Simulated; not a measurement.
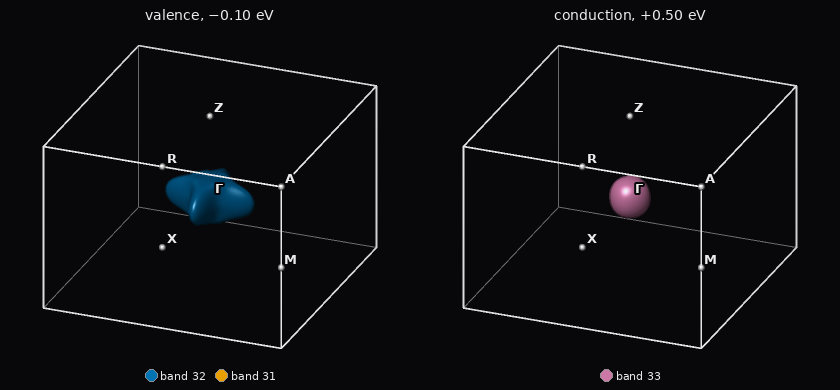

ZnCdSe₂ (space group P-4m2, No. 115): constant-energy surfaces at both band edges (energies from each edge).

Level of theory: DFT PBE, scalar-relativistic, plane waves, PAW; levels and slopes on a dense k mesh at the converged density. No spin polarisation. The levels come from a k mesh of 26×26×20 points. The geometry was not relaxed. The cell comes from a database of computed structures, not from a measurement.

Masses come from a second pass at points close to the extrema; at the energies drawn a band may no longer be parabolic.

Question: Is the gap direct or indirect, and how large does the calculation make it?

Answer: The gap is direct, 0.78 eV at this level of theory (semilocal functionals give gaps that are too small, and can reorder valleys that lie close).

Question: Give the valleys and their effective masses.

Answer: Valence band (extrema up to 0.10 eV from the edge): one maximum at Γ, two bands meeting there, with masses of 0.069 and 3.34 mₑ along x, 0.069 and 3.34 mₑ along y and 0.67 mₑ along z. Band 32 forms the valence edge; band 31 meets it there.
Conduction band (extrema up to 0.50 eV from the edge): one minimum at Γ, principal masses 0.072, 0.072 and 0.084 mₑ. Band 33 forms the conduction edge.

Where one band's surface lies inside another's, the outer one hides all or part of it.

Spin-orbit coupling, left out here, can change the gap, its kind, the place of the band edges and the masses, since the compound holds Cd and Se.

Run time: the run behind this (4 atoms in its input) needed 5.3 min on one thread of Intel Xeon Platinum 8259CL (Skylake/Cascade Lake), with a peak memory of 2.1 GiB. Launch command: `dft run input.yaml --threads 1 --pin off --max-ram 3072MiB --backend cpu --events-out ev --progress --plain --runs-dir out`. The host was shared, so the time is rough. The program was a development build.
